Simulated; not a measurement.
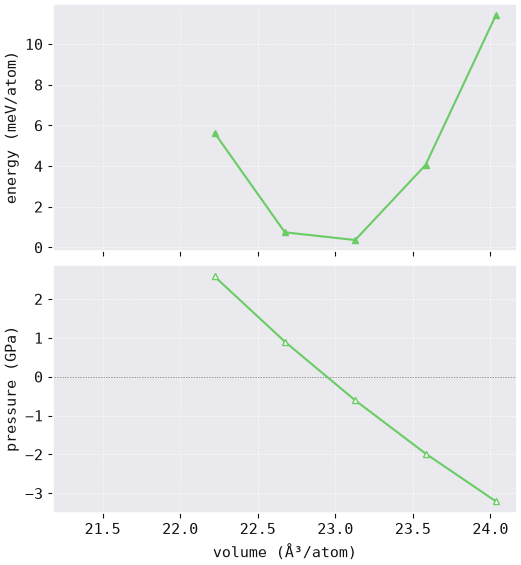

The picture above shows the energy and pressure against volume for AlAs, space group F-43m (No. 216).

Cell as given: a = 4.003 Å, b = 4.003 Å, c = 4.003 Å, α = 60.00°, β = 60.00°, γ = 60.00°; 2 atoms.

Calculation: plane-wave DFT, no spin polarisation; energies at scaled volumes of the given cell, shape and fractions fixed, counted from the fit's minimum, third-order Birch-Murnaghan fit. Level: HSE06.

```tsv
setting	value
k mesh	6×6×6
occupations	Fermi–Dirac
smearing width	0.05 eV
potentials	built-in PAW
wave cutoff	420 eV
density cutoff	1680 eV
```

The points at volume 21.31 Å³/atom and 21.77 Å³/atom are left out of the plot. What values does the calculation give there?

| volume (Å³/atom) | energy (meV/atom) | pressure (GPa) |
| --- | --- | --- |
| 21.31 | 30.95 | 6.49 |
| 21.77 | 15.52 | 4.44 |

Time and hardware: the HSE06 equation of state behind this (2 atoms in its input) took 2.7 min of wall time on 2 threads of AMD EPYC 7R13 (Zen 3). The host was shared, so the time is rough. The program was a development build.
